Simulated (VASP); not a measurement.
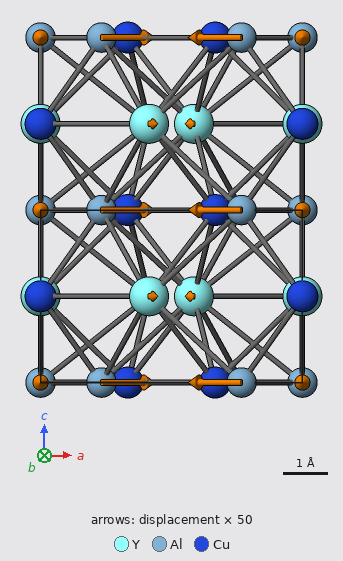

A relaxation of crystalline YAlCu (set up in P-62m). The starting structure is drawn; orange arrows show the displacements (the part carried along by the change of the cell is left out), magnified 50 times.

The picture is a ball-and-stick view of the cell of the calculation, repeated 1 × 1 × 2 with one cell outlined, seen along the b axis.

The run lets cell and atoms move.

Level of theory: Kohn-Sham DFT of a periodic cell, PBEsol, VASP PAW PBE potentials, recommended in VASP 6.6.1.

The input:
```
  PREC = Accurate
  ENCUT = 600
  EDIFF = 1E-6
  ISMEAR = 1
  SIGMA = 0.1
  LREAL = False
  LASPH = True
  NELM = 80
  ALGO = Normal
  ISIF = 3
  LWAVE = False
  LCHARG = False
  GGA = PS
  IBRION = 2
  NSW = 90
  EDIFFG = -0.01
  KPAR = 4
```

Launched with:
```bash
cat potpaw_PBE.64/Y_sv/POTCAR potpaw_PBE.64/Al/POTCAR potpaw_PBE.64/Cu/POTCAR > POTCAR
mpirun -np 4 vasp_std > vasp.out
```

Q: Which element moves most?

A: Aluminium: up to 0.029 Å, against 0.005 Å for yttrium.

Q: What did the optimiser do to the structure, and how much energy did it gain?

A: The largest moves relative to the cell, 0.029 Å, are those of Al atoms. Largest moves by element: Al 0.029 Å, Y 0.005 Å. Cu stays in place. The volume changes by −2.2 %, with a = b 7.020 → 6.977 Å (−0.6 %), c 4.004 → 3.963 Å (−1.0 %). Near-neighbour distances that change, for instance: Al–Y 3.187 → 3.135 Å, Al–Cu 2.762 → 2.725 Å, Al–Al 2.828 → 2.861 Å, Cu–Y 2.912 → 2.887 Å. The space group stays P-62m (No. 189). The energy falls by 31.9 meV per cell of the calculation in 12 geometry steps. The largest force component goes from 0.19 to 0.0055 eV/Å. Pressure: −1.91 GPa at the start and 0.01 GPa at the end.

The PBEsol cell relaxation behind this (9 atoms in its input) took 8.8 min of wall time on 4 MPI ranks of AMD EPYC 9R45 (Zen 5). The host was shared, so the time is rough.
